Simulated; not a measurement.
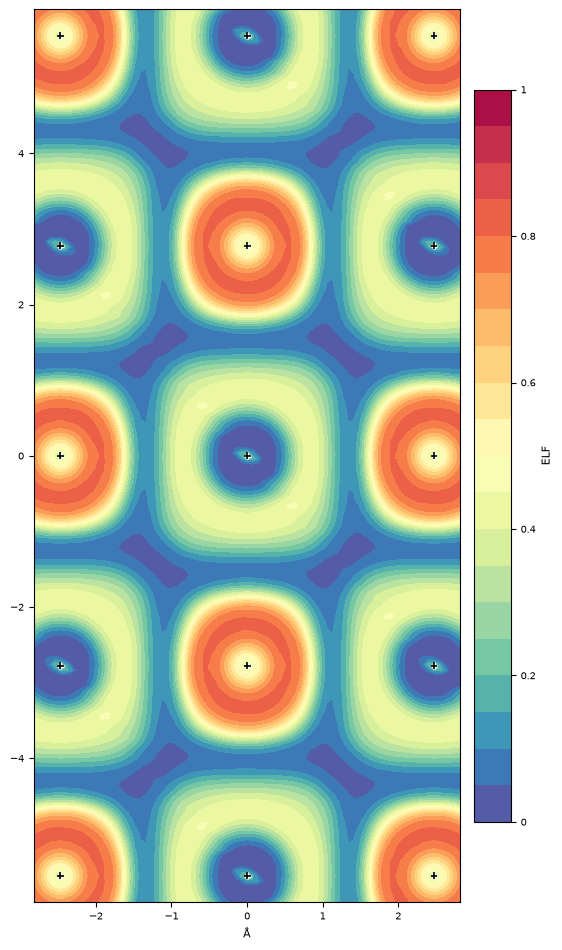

The electron localisation function on a plane through atoms (crosses mark nuclei in the plane).

Theory: DFT PBE+D3(BJ), scalar-relativistic, plane waves, PAW.

Candidates:
A. GaP (slab), a = 3.88 Å, b = 3.88 Å, c = 18.29 Å, α = 90.00°, β = 90.00°, γ = 120.00°. 
B. TlF, a = 3.93 Å, b = 3.93 Å, c = 4.94 Å, α = 90.00°, β = 90.00°, γ = 90.00°. Space group I4/mmm; computed pressure about 9 GPa in this cell.

Which system is this?

Candidate B: TlF on the (11̄0) plane of the conventional cell, which holds Tl and F. Tl–F (2.47 Å): the ELF is about 0.15 at the midpoint: no localised pair shows between them.

Cost: of two timed runs behind this (PBE+D3(BJ) single point), the shorter took 2.4 s of wall time and the longer 6.8 s, on one thread of Arm Neoverse V2. Shared hosts; development build.
